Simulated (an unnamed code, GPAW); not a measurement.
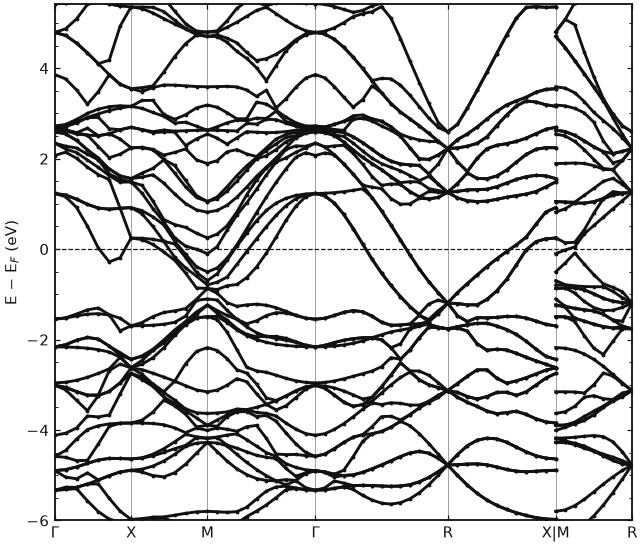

Band structure. Energies are counted from the Fermi level.

Question: Which of these calculations gave it?
A. Mo₃Si, space group Pm-3n, 8 atoms in the cell (cubic a = 4.889 Å); PBEsol
B. TaW, space group Cmmm, 2 atoms in the primitive cell (a = 2.82 Å, b = 2.82 Å, c = 4.52 Å, α = 90.00°, β = 90.00°, γ = 110.04°); PBEsol
C. rocksalt RbBr, space group Fm-3m, 2 atoms in the primitive cell (cubic a = 6.854 Å); PBE+SOC

Answer: A. A metal: bands cross the Fermi level along this path. At R the nearest levels lie 1.19 eV below and 1.26 eV above the Fermi level. A simple cubic lattice: the path Γ–X–M–Γ–R–X|M–R runs through the special points of its Brillouin zone.

Computed with GPAW 26.7.0: PBEsol, PAW data sets generated in the run's folder for this functional, no spin polarisation, no spin-orbit coupling, 6×6×6 k mesh, 600 eV cutoff, Fermi-Dirac smearing of 0.05 eV.

The cell is at −4 GPa in this functional. Bands are joined in order of energy, so crossings between the computed points show as kinks or gaps.
